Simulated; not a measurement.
**Si$_{3}$N: geometry relaxation (part 2 of 2)**

Continued. System: Si$_{3}$N (slab, 8 atoms in the cell). Method: DFT PBEsol, scalar-relativistic, plane waves, PAW, no spin polarisation; cutoff 420 eV, 9×9×1 k-mesh, Gaussian smearing of 0.05 eV. The structure derives from a Materials Project entry. The input holds or restrains some coordinates. It belongs to a series of runs on one base structure; here: N2 put at a top Si site.

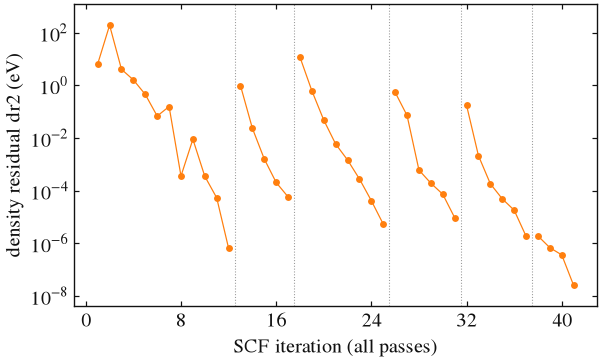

Fig. 1: Convergence of the self-consistent field: density residual dr2 against the SCF iteration. The dotted lines part the SCF passes of the relaxation: geometry steps, rejected trials and re-solves on a re-selected basis. The 6 passes take 4 to 12 iterations each, 41 in all.

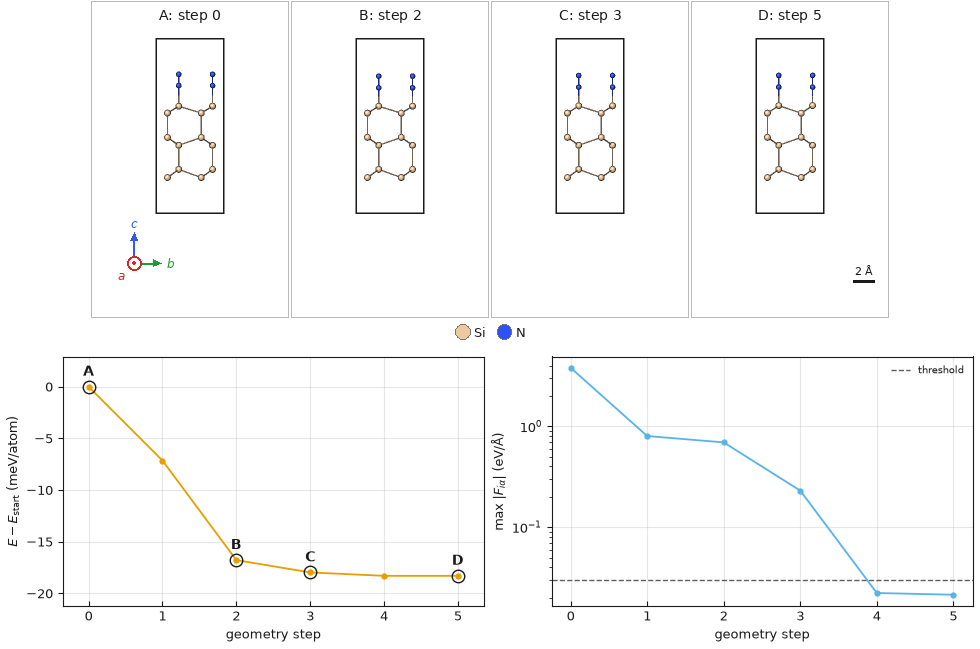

Fig. 2: Frames of the restrained relaxation (ball-and-stick view of the 1 × 2 repeat of the cell, with the vacuum cut short, along the a axis) above the curves, on which the letters mark them (the first geometry is step 0 here and step 1 in the log).

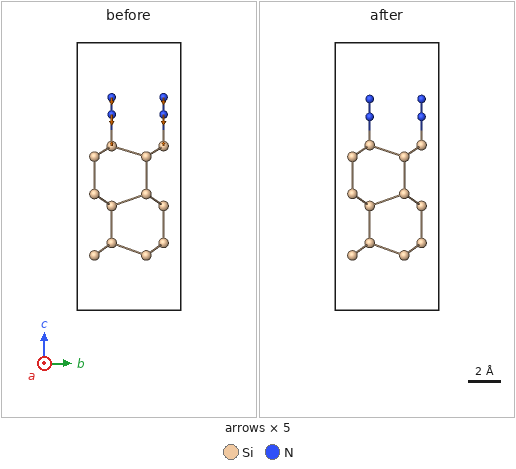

Fig. 3: Before (left) and after (right) the restrained relaxation, at one scale (ball-and-stick view of the 1 × 2 repeat of the cell, with the vacuum cut short, along the a axis). The orange arrows give the displacements, magnified 5 times. After 5 geometry steps the energy has fallen by 18.3 meV per atom. The largest force component left free by the constraints goes from 3.8 to 0.021 eV/Å. The atom that moves furthest is N7 (0.15 Å). By element the largest moves are N 0.15 Å, Si 0.06 Å. The lattice vectors keep their values. Among the contacts that change: Si6–N7 2.020 → 1.813 Å, N7–N8 1.100 → 1.139 Å, Si4–Si5 2.393 → 2.366 Å, Si5–Si6 2.308 → 2.330 Å. (Atoms are counted from 1 in the order of the input.)

```
WARN: The output density's exchange-correlation potential varies sharply where the density is thin. Do not read a vacuum level from v_tot or v_xc, or from such a field of the output density. On a cell that repeats whose density bears no net charge and no dipole along the vacuum's axis use v_es (v_loc + v_h of the components); under efield.dipole_correction with no amplitude use v_es + v_field, which holds any external_charges[].barrier, or the levels of the report's work_function block, which leave it out; under a non-zero efield.amplitude the vacuum is tilted and has no level; on a cell that repeats and bears such a dipole with no correction it is tilted too, and efield.dipole_correction with no amplitude gives each side of its ramp a level where efield: is served; in a cell that repeats whose density bears a net charge (total_charge, or a fill off its count) it is curved and has none; of a slab under crystal.periodic whose density bears no net charge use v_es, which has a level on each side, short of where the two are joined; of another it falls or rises all the way out and has none; of a slab beside external_charges read slab_vacuum_level instead, which it has where they leave it neutral. The grid or the basis barely resolves most such structure, and the values can differ between equally converged runs; as a rule a tighter scf.convergence.dr2_threshold does not remove it. Where the density itself ripples (under the LDA too) a higher basis.ecutwfc lessens it. The files hold the spikes' plane waves up to the density's cutoff. Files: v_tot_of_output_density and the like, and their columns of v_z.tsv (output.write_potential); v_xc_of_output_density and the like, and their columns of v_comp_z.tsv (output.write_potential_components). Measured: with its Gaussian average of σ = 0.25 Å subtracted twice, the exchange-correlation potential is over 0.1 eV at 91 of the grid points where the equally averaged density (valence and model cores) is under 1e-3 e/Å³, and 0.175 eV at the most among them, at an averaged density of 8.2e-4 e/Å³. The input density's (outcome.potential() and, of a run that writes arrays, v_tot and v_xc) is over 0.1 eV, so measured, at 91 points of its own thin density, 0.176 eV at the most. See output.write_potential in the manual, Limitations
SCF converged after 4 iterations
Free energy (F): -4482.884255 eV
Harris-Foulkes:  -4482.884255 eV  (|F-HF|=2.95e-8)
Internal energy: -4482.874088 eV  (E = F + TS)
E sigma→0 (E₀):  -4482.879171 eV
Entropy (-TS):   -0.010166 eV (-1.271 meV/atom)
Fermi energy:    -0.187319 eV
Dipole field:    D = 0.021899 V/Å  (p = 0.041738 e·Å, saw-weighted, corrected)
Work function:   Φ+ = 4.5691 eV   Φ− = 5.1652 eV
Levels:          The Fermi level and band energies are counted from a zero that moves with the ramp; work functions are not
--- Per-component energies (eV) ---
  E_band       = -250.424194
  E_kinetic    = 493.756761
  E_local      = -12431.599173  (includes V_loc(G=0)·N_el)
  E_nonlocal   = 251.337979
  E_hartree    = 5956.734694
  E_xc         = -440.931132
  E_vxc        = -424.414654  (∫ρ·V_xc dr)
  E_paw        = -3238.152544  (= ΣΔE_a)
  E_vpaw       = -52.822930  (= ΣTr[D̂ρ^β])
  E_aug_tail   = 0.000213  (compensation charges beyond the density's cutoff)
  E_efield     = 0.000457  (sawtooth field / dipole correction)
  E_vefield    = -0.162546  (∫n·V_field dr)
  E_ewald      = 4925.733095
  E_core_change = 0.245562  (= ΣΔE_core)
  E_smearing   = -0.010166  (= −TS)
  E_closure    = -0.000000  (closes the sum)
  Σ components = -4482.884255   (vs F -4482.884255, Δ=0.00e0)
--- Forces (eV/Å), atoms counted from 1 ---
  atom   1  Si     0.00000000    -0.00000000     0.40975531
  atom   2  Si     0.00000000     0.00000000    -0.55273019
  atom   3  Si    -0.00000000     0.00000000     0.14237399
  atom   4  Si     0.00000000    -0.00000000    -0.01223975
  atom   5  Si     0.00000000    -0.00000000     0.01223429
  atom   6  Si    -0.00000000     0.00000000     0.00915007
  atom   7  N      0.00000000    -0.00000000    -0.02136078
  atom   8  N      0.00000000    -0.00000000     0.01280868
  max |Σ_I F_I| component: 8.37e-6 eV/Å
--- Band table (eV; the first three rows and the last of 12) ---
  k-point 0: bands = ["-24.3599", "-14.2914", "-12.0925", "-11.0440", "-10.1711", "-8.0609", "-8.0609", "-7.8081", "-6.0323", "-3.5266", "-2.1921", "-2.1921", "-1.1729", "-1.1729", "-0.2645", "-0.1739", "-0.1739", "0.3542", "0.5842", "0.5842", "1.4019", "2.0635", "2.0635", "2.8343", "2.8343"]
  k-point 1: bands = ["-24.3547", "-14.2321", "-11.9646", "-10.9275", "-10.0371", "-8.1501", "-8.0779", "-7.7666", "-5.9751", "-3.5538", "-3.1310", "-2.4501", "-2.1681", "-1.4370", "-1.1488", "-0.4296", "-0.1881", "0.3699", "0.6124", "0.9814", "1.6721", "2.2445", "2.4995", "2.7263", "3.2765"]
  k-point 2: bands = ["-24.3415", "-14.0788", "-11.5884", "-10.5801", "-9.6375", "-8.3296", "-8.1197", "-7.7102", "-5.9800", "-4.7361", "-3.8485", "-3.4504", "-2.9463", "-2.4893", "-1.9448", "-0.9330", "-0.3299", "0.3098", "0.6031", "0.7287", "1.4147", "2.1416", "2.6945", "3.4518", "3.5357"]
  k-point 11: bands = ["-24.3095", "-13.7027", "-9.6883", "-8.9137", "-8.5297", "-8.5178", "-8.2474", "-7.6011", "-7.1598", "-7.0225", "-6.6473", "-5.6348", "-4.6829", "-3.6395", "-3.4456", "-2.7298", "-0.2874", "-0.2155", "0.3207", "1.4081", "1.7453", "3.2043", "3.7358", "4.0333", "4.6306"]
--- Relaxed structure (6 steps of the walk, 6 accepted, 0 SCFs on fresh bases) ---
  F+E_penalty+E_count = -4482.88425462 eV   max|allowed force component| = 2.136e-2 eV/Å
  atoms:
    - { symbol: Si, position: [0.6666666666666666, 0.3333333333333333, 0.3122574063] }
    - { symbol: Si, position: [0.3333333333333333, 0.6666666666666666, 0.3415299163] }
    - { symbol: Si, position: [0.3333333333333333, 0.6666666666666666, 0.42842268850000004] }
    - { symbol: Si, position: [0.6666666666666666, 0.3333333333333333, 0.45693229457642837] }
    - { symbol: Si, position: [0.6666666666666666, 0.3333333333333333, 0.5438483612908896] }
    - { symbol: Si, position: [0.3333333333333333, 0.6666666666666666, 0.5711780135423474] }
    - { symbol: N, position: [0.3333333333333333, 0.6666666666666666, 0.637770073871495] }
    - { symbol: N, position: [0.3333333333333333, 0.6666666666666666, 0.6796292958149899] }
```

Trajectory as extended XYZ (Å, eV, eV/Å), 6 frames, from step=1 to step=6
```
8
Lattice="3.8249 0.0000 0.0000 -1.9124 3.3125 0.0000 0.0000 0.0000 27.2211" Properties=species:S:1:pos:R:3:forces:R:3 step=1 energy=-4482.73790
Si    1.9124    1.1041    8.5000    0.0000   0.0000   0.3995
Si    0.0000    2.2083    9.2968    0.0000   0.0000  -0.5280
Si    0.0000    2.2083   11.6622    0.0000   0.0000   0.1180
Si    1.9124    1.1041   12.4243    0.0000   0.0000   0.1413
Si    1.9124    1.1041   14.8176    0.0000   0.0000  -0.1157
Si    0.0000    2.2083   15.4882    0.0000   0.0000   0.3423
N     0.0000    2.2083   17.5082    0.0000   0.0000  -3.8083
N     0.0000    2.2083   18.6082    0.0000   0.0000   3.4505
8
Lattice="3.8249 0.0000 0.0000 -1.9124 3.3125 0.0000 0.0000 0.0000 27.2211" Properties=species:S:1:pos:R:3:forces:R:3 step=2 energy=-4482.79503
Si    1.9124    1.1041    8.5000    0.0000   0.0000   0.4052
Si    0.0000    2.2083    9.2968    0.0000   0.0000  -0.5293
Si    0.0000    2.2083   11.6622    0.0000   0.0000   0.1065
Si    1.9124    1.1041   12.4267    0.0000   0.0000   0.0677
Si    1.9124    1.1041   14.8066    0.0000   0.0000  -0.0902
Si    0.0000    2.2083   15.4756    0.0000   0.0000   0.5868
N     0.0000    2.2083   17.4768    0.0000   0.0000  -0.8021
N     0.0000    2.2083   18.6031    0.0000   0.0000   0.2548
8
Lattice="3.8249 0.0000 0.0000 -1.9124 3.3125 0.0000 0.0000 0.0000 27.2211" Properties=species:S:1:pos:R:3:forces:R:3 step=3 energy=-4482.87209
Si    1.9124    1.1041    8.5000    0.0000   0.0000   0.4246
Si    0.0000    2.2083    9.2968    0.0000   0.0000  -0.5725
Si    0.0000    2.2083   11.6622    0.0000   0.0000   0.1388
Si    1.9124    1.1041   12.4359    0.0000   0.0000  -0.0021
Si    1.9124    1.1041   14.8058    0.0000   0.0000  -0.2955
Si    0.0000    2.2083   15.4854    0.0000   0.0000   0.1114
N     0.0000    2.2083   17.2875    0.0000   0.0000   0.6933
N     0.0000    2.2083   18.4315    0.0000   0.0000  -0.4981
8
Lattice="3.8249 0.0000 0.0000 -1.9124 3.3125 0.0000 0.0000 0.0000 27.2211" Properties=species:S:1:pos:R:3:forces:R:3 step=4 energy=-4482.88162
Si    1.9124    1.1041    8.5000    0.0000   0.0000   0.4144
Si    0.0000    2.2083    9.2968    0.0000   0.0000  -0.5558
Si    0.0000    2.2083   11.6622    0.0000   0.0000   0.1272
Si    1.9124    1.1041   12.4343    0.0000   0.0000   0.0202
Si    1.9124    1.1041   14.8043    0.0000   0.0000  -0.0949
Si    0.0000    2.2083   15.5217    0.0000   0.0000   0.2303
N     0.0000    2.2083   17.3527    0.0000   0.0000  -0.0584
N     0.0000    2.2083   18.4917    0.0000   0.0000  -0.0813
8
Lattice="3.8249 0.0000 0.0000 -1.9124 3.3125 0.0000 0.0000 0.0000 27.2211" Properties=species:S:1:pos:R:3:forces:R:3 step=5 energy=-4482.88425
Si    1.9124    1.1041    8.5000    0.0000   0.0000   0.4096
Si    0.0000    2.2083    9.2968    0.0000   0.0000  -0.5529
Si    0.0000    2.2083   11.6622    0.0000   0.0000   0.1426
Si    1.9124    1.1041   12.4382    0.0000   0.0000  -0.0124
Si    1.9124    1.1041   14.8042    0.0000   0.0000   0.0124
Si    0.0000    2.2083   15.5481    0.0000   0.0000   0.0094
N     0.0000    2.2083   17.3608    0.0000   0.0000  -0.0222
N     0.0000    2.2083   18.5003    0.0000   0.0000   0.0132
8
Lattice="3.8249 0.0000 0.0000 -1.9124 3.3125 0.0000 0.0000 0.0000 27.2211" Properties=species:S:1:pos:R:3:forces:R:3 step=6 energy=-4482.88425
Si    1.9124    1.1041    8.5000    0.0000   0.0000   0.4098
Si    0.0000    2.2083    9.2968    0.0000   0.0000  -0.5527
Si    0.0000    2.2083   11.6622    0.0000   0.0000   0.1424
Si    1.9124    1.1041   12.4382    0.0000   0.0000  -0.0122
Si    1.9124    1.1041   14.8042    0.0000   0.0000   0.0122
Si    0.0000    2.2083   15.5481    0.0000   0.0000   0.0092
N     0.0000    2.2083   17.3608    0.0000   0.0000  -0.0214
N     0.0000    2.2083   18.5003    0.0000   0.0000   0.0128
```

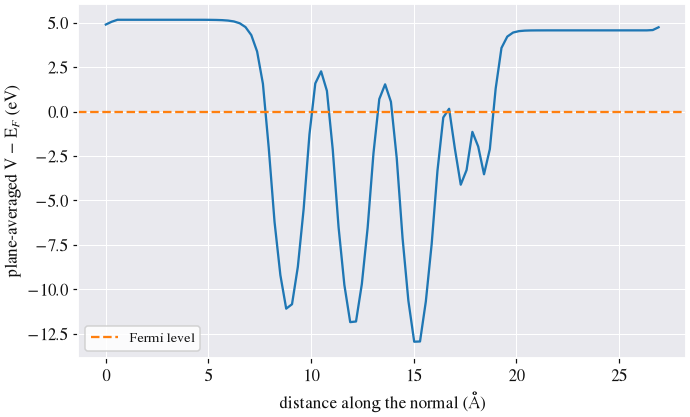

Fig. 4: Plane average of the electrostatic potential energy of an electron across the cell, from the Fermi level. The vacuum level lies 4.57 eV above the Fermi level on the upper side and 5.17 eV on the lower.

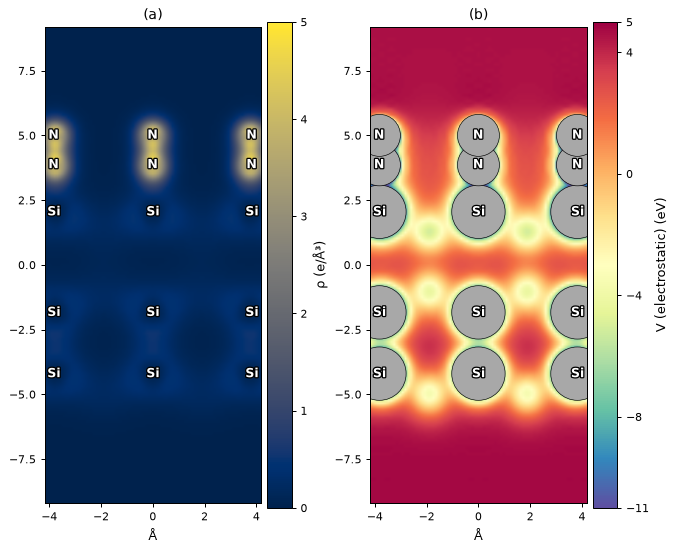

Fig. 5: (a) valence pseudo-density; (b) electrostatic potential energy of an electron on the (010) plane of the calculation cell, a cut from vacuum to vacuum. Grey discs, where drawn, cover atomic cores. Atoms in the plane: Si and N. N–N (1.14 Å): ρ at the midpoint is about 4 e/Å³. Si–N (1.81 Å): the density is about 0.83 e/Å³ at the midpoint. The density dies away to nearly zero in the vacuum. In a PAW calculation such maps are meaningful between the atoms, not at the nuclei.

The run was set up as follows.

Input
```yaml
crystal:
  lattice:
    - [3.8248883482, 0.0, 0.0]
    - [-1.9124441741, 3.3124504762, 0.0]
    - [0.0, 0.0, 27.2211317575]
  atoms:
    - { symbol: Si, position: [0.6666666667, 0.3333333333, 0.3122574063] }
    - { symbol: Si, position: [0.3333333333, 0.6666666667, 0.3415299163] }
    - { symbol: Si, position: [0.3333333333, 0.6666666667, 0.4284226885] }
    - { symbol: Si, position: [0.6666666667, 0.3333333333, 0.4564202391] }
    - { symbol: Si, position: [0.6666666667, 0.3333333333, 0.5443410684] }
    - { symbol: Si, position: [0.3333333333, 0.6666666667, 0.5689762176] }
    - { symbol: "N", position: [0.3333333333, 0.6666666667, 0.6431832718] }
    - { symbol: "N", position: [0.3333333333, 0.6666666667, 0.6835930538] }
basis:
  ecutwfc: 420
kpoints:
  mp_grid: { grid: [9, 9, 1] }
hamiltonian:
  xc: pbesol
scf:
  occupations: { method: gaussian, width: 0.05 }
output:
  forces: true
  eigenvalues: true
  write_density: true
  write_potential: true
  elf: true
  volumetric_format: npy
relax:
  adjacent_minimum: "off"
  f_tol: 0.03
  max_steps: 70
  constraints: [{ sites: [0, 1, 2] }]
efield:
  axis: 3
  dipole_correction: true
  ramp_width: 0.04
```

Launched with:
```bash
dft run input.yaml --threads 1 --pin off --max-ram 2560MiB --backend cpu --events-out ev --progress --plain --runs-dir out
```

Results in brief

```json
{"quantity": "outcome", "value": "converged under the restraints of the input"}
{"quantity": "electrons treated", "value": "34"}
{"quantity": "free energy", "value": "−4482.8843 eV"}
{"quantity": "work function, top face", "value": "4.57 eV"}
{"quantity": "work function, bottom face", "value": "5.17 eV"}
{"quantity": "Fermi energy", "value": "−0.187 eV"}
{"quantity": "gap on the k-point mesh", "value": "none (metallic)"}
{"quantity": "final volume", "value": "344.89 Å³"}
{"quantity": "work function (upper face)", "value": "4.57 eV"}
{"quantity": "largest force (length of the vector) at the end, held atoms and coordinates included", "value": "0.553 eV/Å"}
{"quantity": "hardware", "value": "1 thread of AMD EPYC (Zen 5), 64 GiB of memory available, shared host"}
{"quantity": "wall time", "value": "29 s"}
{"quantity": "peak memory", "value": "0.56 GiB"}
```

Remarks

The program warns: the exchange-correlation potential is rough where the density is thin.
